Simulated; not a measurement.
System: TiO$_{2}$.

Input file:

```
crystal:
  lattice:
    - [4.5922, 0.0, 0.0]
    - [0.0, 4.5922, 0.0]
    - [0.0, 0.0, 2.9574]
  atoms:
    - { symbol: Ti, position: [0.0, 0.0, 0.0] }
    - { symbol: Ti, position: [0.5, 0.5, 0.5] }
    - { symbol: O, position: [0.30496, 0.30496, 0.0] }
    - { symbol: O, position: [0.19504, 0.80496, 0.5] }
    - { symbol: O, position: [0.69504, 0.69504, 0.0] }
    - { symbol: O, position: [0.80496, 0.19504, 0.5] }
basis:
  ecutwfc: 420
kpoints:
  mp_grid: { grid: [6, 6, 10] }
hamiltonian:
  xc: pbesol
scf:
  occupations: { method: gaussian, width: 0.02 }
output:
  forces: true
  stress: true
  eigenvalues: true
  write_density: true
  write_potential: true
  elf: true
  volumetric_format: npy
relax:
  adjacent_minimum: "off"
  f_tol: 0.005
  max_steps: 80
  cell: { stress_tol: 0.05 }
```

Command:

```sh
dft run input.yaml --threads 4 --pin off --max-ram 10240MiB --backend cpu --events-out ev --progress --plain --runs-dir out
```

Below, planes, directions and counts refer to the conventional cell (a = 4.59 Å, b = 4.59 Å, c = 2.94 Å, α = 90.00°, β = 90.00°, γ = 90.00°).

The fields are those of the relaxed geometry.

Space group P4₂/mnm; computed without spin polarisation.

Level of theory: DFT PBEsol, scalar-relativistic, plane waves, PAW.

**Predict the valence pseudo-density and electron localisation function between the atoms.**

Ti–O (1.94 Å): the density is about 0.74 e/Å³ at the midpoint; the ELF peaks at about 0.80 in the valence shell of O, 0.6 Å from its nucleus, and is about 0.20 at the midpoint; no shared electron pair shows on this line.

**Metal or insulator at this level of theory?**

It is gapped, with a Kohn–Sham gap of 1.9 eV at the computed k-points, an upper bound to the gap of this method.

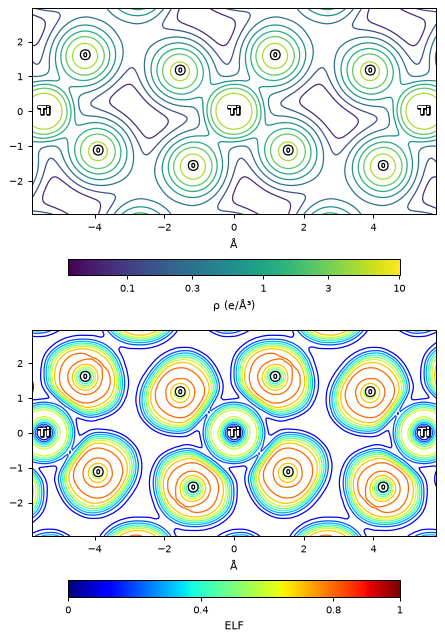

Computed valence pseudo-density and electron localisation function on the (111) plane of the conventional cell, in this order. 

Core electrons are frozen (PAW), and the valence fields are smoothed inside the atomic spheres.
